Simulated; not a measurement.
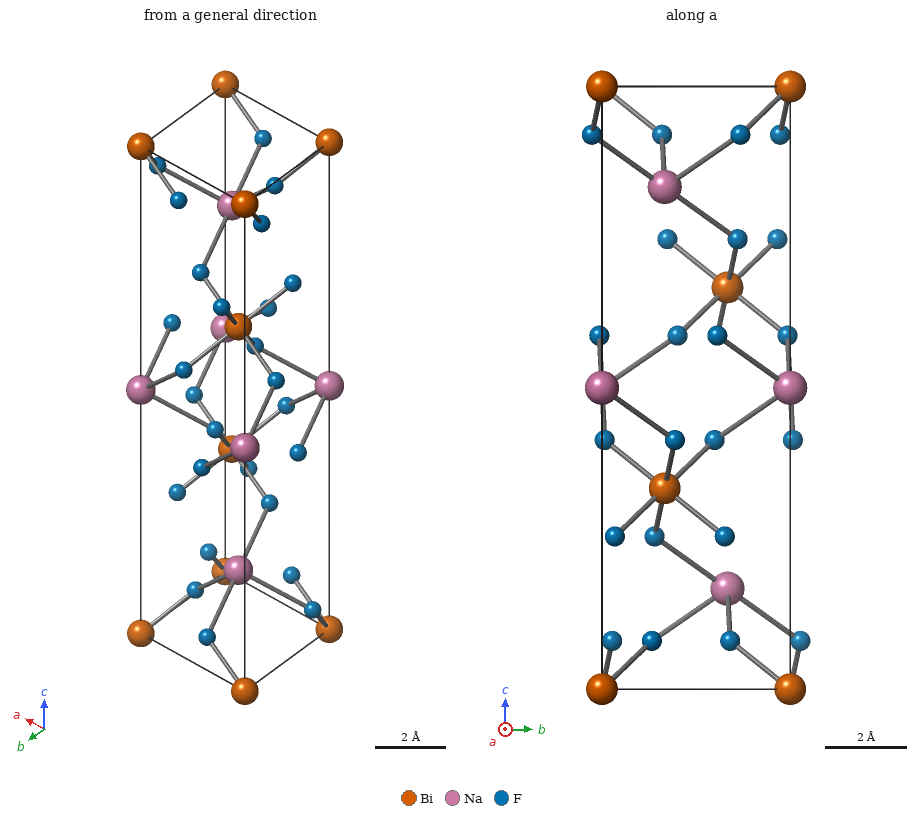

Drawn in the ball-and-stick manner and seen from a general direction and along the a axis. The frame is the conventional unit cell; atoms at its boundary are shown with their periodic copies.

Connected in the drawing: Bi–F up to 2.53 Å, F–Na up to 2.90 Å (cut-off distances).

Work out the formula from the picture.

Answer. NaBiF6. The cell holds 3 Na, 3 Bi, 18 F, counting shared atoms by their share.

State the lattice type.

Answer. Rhombohedral (trigonal R) lattice; the crystal system is trigonal.

Does the bonding give isolated units, chains, sheets or a framework?

Answer. With all bonds counted the structure is a three-dimensional framework. Leaving out the bonds to Na, what remains is separate BiF6 groups.

The structure is a structure as deposited in the Crystallography Open Database, scaled to 97.8 % of the listed volume; no relaxation was done. An electronic-structure calculation with the program was run on it.

The run behind this (8 atoms in its input) needed 61 s (wall time) on one thread (processor not recorded). The program was a development build.
